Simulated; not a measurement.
Start from this file.

```
Ba Ti O
1.0
     4.06029    0.00000    0.00000
     0.00000    4.06029    0.00000
     0.00000    0.00000    4.07876
Ba Ti O
1 1 3
Direct
  0.00000 0.00000 0.00000
  0.50000 0.50000 0.49000
  0.50000 0.50000 0.01900
  0.50000 0.00000 0.51700
  0.00000 0.50000 0.51700
```

### Summarise the structure in words.

It has the composition BaTiO3. It belongs to space group P4mm (No. 99) and has a primitive tetragonal lattice. With Z = 1, the cell contains 1 Ba, 1 Ti, 3 O. Around each Ba lie twelve O in a cuboctahedral arrangement at 2.83 to 2.93 Å. Around each Ti lie six O in a distorted octahedral arrangement at 1.92 to 2.16 Å. O is linked to four Ba and two Ti in a distorted octahedral arrangement (2.83 to 2.93 Å to Ba, 1.92 to 2.16 Å to Ti). The bonds build a three-dimensional framework.

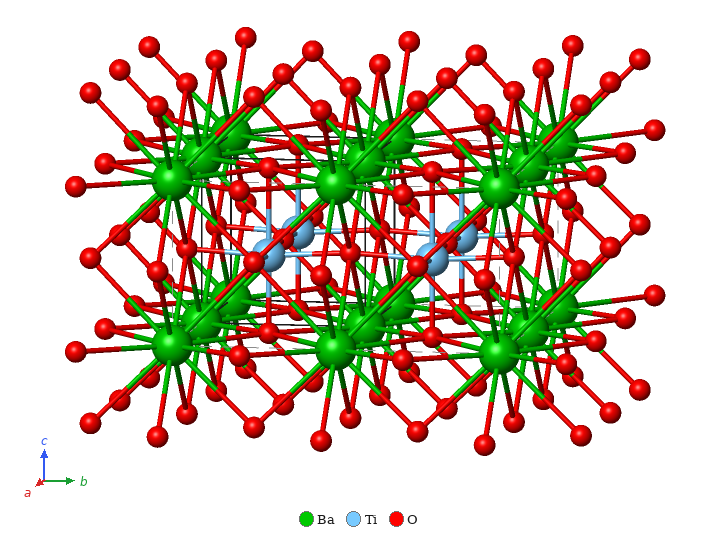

Drawn in the ball-and-stick manner and seen slightly off an axis. A 2×2×1 array of cells is drawn; the conventional unit cell has the solid edges. Some neighbours outside the box are added. Colours: barium green, titanium blue, oxygen red.

Where the cell comes from: a structure as deposited in the Crystallography Open Database, scaled to 104.6 % of the listed volume. No relaxation was applied. The program was used for an electronic-structure calculation on it.

At this level of theory the cell isn't at rest (stretched, at -8 GPa and force components up to 0.7 eV/Å), so its distances can differ from those at equilibrium, the more so the softer the solid.

Timing: the run behind this (10 atoms in its input) took 77 s of wall time on one thread (processor not recorded). The program was a development build.
